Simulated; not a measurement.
ZnS: single-point calculation

System: ZnS (I-4m2, 2 atoms in the cell).
Method: DFT r2SCAN, scalar-relativistic, plane waves, PAW, no spin polarisation.

The structure derives from an entry of the Crystallography Open Database. It belongs to a series of runs on one base structure; here: strain +0.030 along x and y, -0.015 along z, atoms carried along. Figures and captions count atoms from 1; the log counts them from 0 in places.

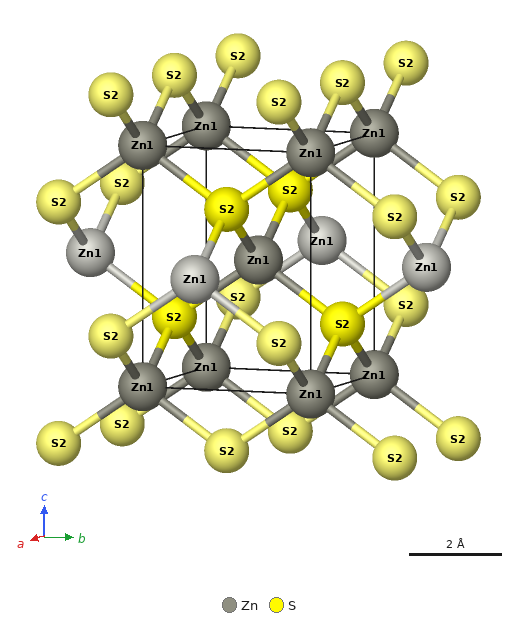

*The structure (ball-and-stick view of the cell 2 times as large as that of the calculation, set on its symmetry axes, seen slightly off an axis; neighbours outside the cell are drawn fainter; atoms are numbered from 1 in the order of the input). An atom can appear more than once, as a periodic image.*

Near neighbours in the periodic cell (some may lie outside the picture): Zn has 4 S at 2.38 Å; S has 4 Zn at 2.38 Å.

## Results in brief

- outcome: converged
- space group (tolerance 0.01 Å): I-4m2 (119)
- electrons treated: 18
- free energy: −4233.4149 eV
- Fermi energy: 6.180 eV
- gap on the k-point mesh: 2.35 eV
- pressure: −3.89 GPa
- largest force (length of the vector): under 0.001 eV/Å
- hardware: 1 thread of Intel Xeon @ 2.50GHz (Skylake/Cascade Lake), 189 GiB of memory available, shared host
- wall time: 17 s
- peak memory: 0.48 GiB

## Input
```yaml
crystal:
  lattice:
    - [0.0, 2.7857895, 2.66408025]
    - [2.7857895, 0.0, 2.66408025]
    - [2.7857895, 2.7857895, 0.0]
  atoms:
    - { symbol: Zn, position: [0.0, 0.0, 0.0] }
    - { symbol: S, position: [0.75, 0.75, 0.75] }
basis:
  ecutwfc: 500
kpoints:
  mp_grid: { grid: [8, 8, 8] }
hamiltonian:
  xc: r2scan
scf:
  occupations: { method: gaussian, width: 0.05 }
output:
  forces: true
  stress: true
  eigenvalues: true
  write_density: true
  write_potential: true
  elf: true
  volumetric_format: npy
```

Launch command:
```bash
dft run input.yaml --threads 1 --pin off --max-ram 2560MiB --backend cpu --events-out ev --progress --plain --runs-dir out
```

## The program's output
```
Engine: dft, x86_64-unknown-linux-gnu
Pseudopotentials: kind: paw
Pseudopotential: Zn, paw, valence charge 12, recommended cutoff 500 eV (meta_gga), Zn.paw
Pseudopotential: S, paw, valence charge 6, recommended cutoff 500 eV (meta_gga), S.paw
Functional definition: r2SCAN
  parameter k0 = 0.174
  parameter k1 = 0.065
  parameter a1 = 4.9479
  exchange = r2scan_x(k0 = k0, k1 = k1, a1 = a1)
  correlation = r2scan_c
Crystal: 2 atoms, lattice volume = 41.350 Å³
Basis set: ecut = 500 eV, 1017 PW (Γ), exchange–correlation on 120×120×120 points (64 copies of the dense FFT grid, shifted against one another)
Bands: 13, of which v1, the nominal top of the filled ones, is band 9 counted from 1 (8 counted from 0)
Symmetry: 8 space group operations
Space group: I-4m2 (ITA 119), of the structure as read, at distance tolerance 3.5e-5 Å
k-points: 59 of 512 (time reversal used)
Non-local potential: Zn, projectors of the file, l = 0: 2, l = 1: 2, l = 2: 3, l = 3: 1
Non-local potential: S, projectors of the file, l = 0: 2, l = 1: 2, l = 2: 2
PAW form: soft (Blöchl's): semilocal exchange-correlation on the pseudo side does not see the compensation charge
PAW frozen core: Zn, regenerated for the run's functional (the file was generated under x = pbe(κ = 0.804, μ = 0.2195149727645171), c = pbe(β = 0.06672455060314922))
PAW frozen core: S, regenerated for the run's functional (the file was generated under x = pbe(κ = 0.804, μ = 0.2195149727645171), c = pbe(β = 0.06672455060314922))
PAW one-centre angular grid: Zn, 590 points (default); XC on 261 of its mesh's 2673 points in the sphere
PAW one-centre angular grid: S, 302 points (default); XC on 160 Gauss nodes
Initial density: superposition of atomic densities (neutral atoms: chi_scale 0, normalization atom), corrected by the library's trained network
Initial wavefunctions: pseudopotential atomic-orbital guess
Functional: x = r2scan, c = r2scan; τ floored in thin density (d = 2e-4 eV/Å³)
SCF iter   1: F=—  HF=-4233.419303 eV  |F-HF|=—  |Δ(HF+E_count)|=         —  Δρ=1.51e-2  dr2=4.63e-2  dr2_τ=5.44e-3  ethr=1.77e-3  ⟨swp⟩=5.2  Hψ=4548  notcnv=0
preconditioner: auto → none  [insulator: Δε(μ)=2.329 eV  Ē_g=12.812 eV  σ=0.050 eV  W_gap=1.00  n_scr=14 (ndim 8)  ℏωp=24.5 eV  f_vac=0.037  D(μ)=0.00/eV (n_scr^D=0)  ε∞_Penn≈4.7]
SCF iter   2: F=—  HF=-4233.419489 eV  |F-HF|=—  |Δ(HF+E_count)|=   1.86e-4  Δρ=4.22e-3  dr2=7.82e-3  dr2_τ=3.33e-4  ethr=2.57e-4  ⟨swp⟩=2.4  Hψ=1984  notcnv=0
SCF iter   3: F=—  HF=-4233.414675 eV  |F-HF|=—  |Δ(HF+E_count)|=   4.81e-3  Δρ=2.88e-3  dr2=1.43e-3  dr2_τ=8.62e-6  ethr=4.35e-5  ⟨swp⟩=2.0  Hψ=1475  notcnv=0
SCF iter   4: F=—  HF=-4233.414945 eV  |F-HF|=—  |Δ(HF+E_count)|=   2.70e-4  Δρ=1.77e-4  dr2=1.87e-5  dr2_τ=8.70e-7  ethr=7.92e-6  ⟨swp⟩=2.0  Hψ=1621  notcnv=0
SCF iter   5: F=—  HF=-4233.414942 eV  |F-HF|=—  |Δ(HF+E_count)|=   3.24e-6  Δρ=6.99e-5  dr2=1.73e-6  dr2_τ=2.54e-8  ethr=1.04e-7  ⟨swp⟩=2.0  Hψ=1090  notcnv=0
SCF iter   6: F=-4233.414942 eV  HF=-4233.414942 eV  |F-HF|=1.00e-8  |Δ(HF+E_count)|=   1.25e-8  Δρ=7.17e-6  dr2=9.08e-9  dr2_τ=1.40e-9  ethr=5.56e-10  ⟨swp⟩=6.4  Hψ=5025  notcnv=0
SCF 1 converged in 6 iterations: F = -4233.414942 eV  dr2 = 9.08e-9
  greatest PAW one-centre occupation: 0.983 electrons in one spin orbital (limit 2), on the Zn atom at site 0 (counted from 0), in its partial waves of l = 2
SCF converged after 6 iterations
Free energy (F): -4233.414942 eV
Harris-Foulkes:  -4233.414942 eV  (|F-HF|=1.00e-8)
Internal energy: -4233.414942 eV  (E = F + TS)
E sigma→0 (E₀):  -4233.414942 eV
Fermi energy:    6.180436 eV
--- Per-component energies (eV) ---
  E_band       = -10.535343
  E_kinetic    = 236.100518
  E_local      = -2076.399510  (includes V_loc(G=0)·N_el)
  E_nonlocal   = 647.086196
  E_hartree    = 869.830930
  E_xc         = -214.929934
  E_vxc        = -147.033517  (∫ρ·V_xc dr)
  E_paw        = -2460.586841  (= ΣΔE_a)
  E_vpaw       = -417.235101  (= ΣTr[D̂ρ^β])
  E_aug_tail   = -0.000059  (compensation charges beyond the density's cutoff)
  E_vtau       = 7.286433  (kinetic-family band-sum trace: ∫τ·v_τ [+ j·A + Jᵃ·Aᵃ] dr)
  E_ewald      = -1234.223857
  E_core_change = -0.292385  (= ΣΔE_core)
  E_smearing   = -0.000000  (= −TS)
  E_closure    = -0.000000  (closes the sum)
  Σ components = -4233.414942   (vs F -4233.414942, Δ=0.00e0)
--- Forces (eV/Å), atoms counted from 1 ---
  atom   1  Zn    -0.00000000     0.00000000     0.00000000
  atom   2  S      0.00000000    -0.00000000    -0.00000000
  max |Σ_I F_I| component: 2.78e-17 eV/Å
--- Stress (GPa, compression-positive) ---
       -4.508185      -0.000000       0.000000
        0.000000      -4.508185       0.000000
        0.000000       0.000000      -2.663903
  P = ⅓ Tr σ = -3.8934 GPa (-38.934 kbar)
--- Band table (eV; the first three rows and the last of 59) ---
  k-point 0: bands = ["-8.4331", "-1.4181", "-1.4181", "-1.3947", "-0.9381", "-0.9304", "4.8615", "4.8615", "5.0051", "7.3558", "11.8239", "11.8331", "11.8331"]
  k-point 1: bands = ["-8.3230", "-1.4080", "-1.3993", "-1.3770", "-0.9380", "-0.9328", "3.8526", "4.7128", "4.8343", "8.1531", "11.6666", "12.0604", "12.1078"]
  k-point 2: bands = ["-8.0369", "-1.3583", "-1.3521", "-1.3247", "-0.9331", "-0.9310", "2.1735", "4.3858", "4.5548", "8.7509", "12.1399", "12.3275", "12.6123"]
  k-point 58: bands = ["-7.2333", "-1.3773", "-1.0975", "-1.0975", "-0.8596", "-0.6885", "0.6651", "2.6537", "2.6537", "8.5999", "9.0917", "16.6198", "17.3063"]
```

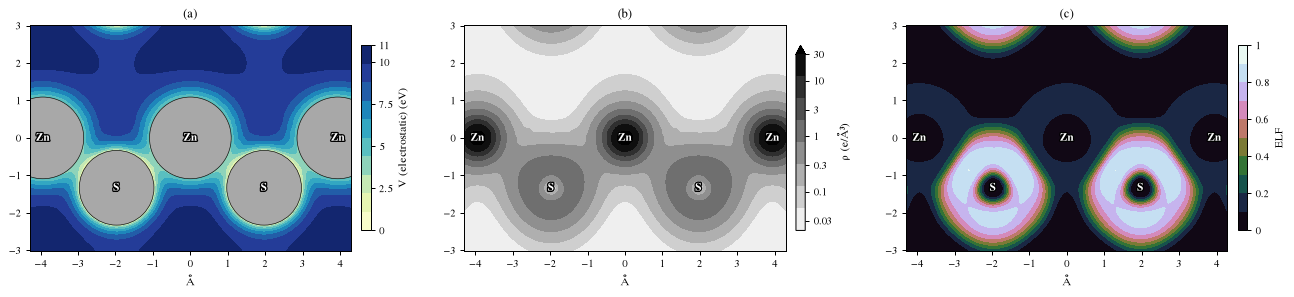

*(a) electrostatic potential energy of an electron; (b) valence pseudo-density; (c) electron localisation function on the (100) plane of the conventional cell. Grey discs, where drawn, cover atomic cores.*

The section cuts through Zn and S sites. Zn–S (2.38 Å): the density is about 0.48 e/Å³ at the midpoint; the ELF is about 0.60 at the midpoint. Away from the nuclei the density in this plane falls to 0.01 e/Å³ at its lowest. Outside the cores the potential energy rises away from the atoms and is highest about 2.4 Å from the nearest atoms; outside the discs it spans about 10 eV, and its zero is arbitrary. The plotted fields are those of the smooth pseudo-waves, so they aren't physical inside the PAW spheres.

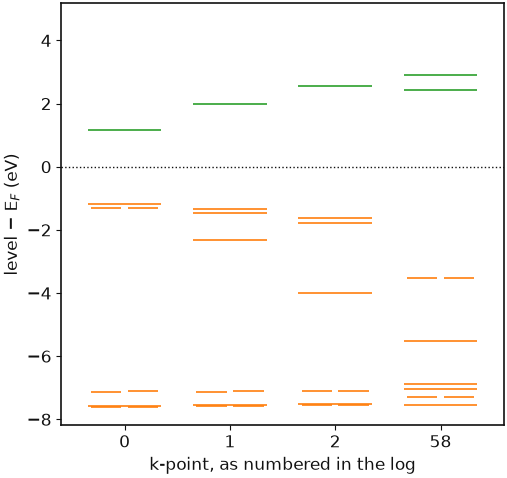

*Kohn–Sham levels near the Fermi level (dotted) at the few k-points that the log prints; levels within 0.02 eV of each other stand side by side.*

Among these points the highest filled and lowest empty levels are 2.35 eV apart, which is the gap on the mesh.
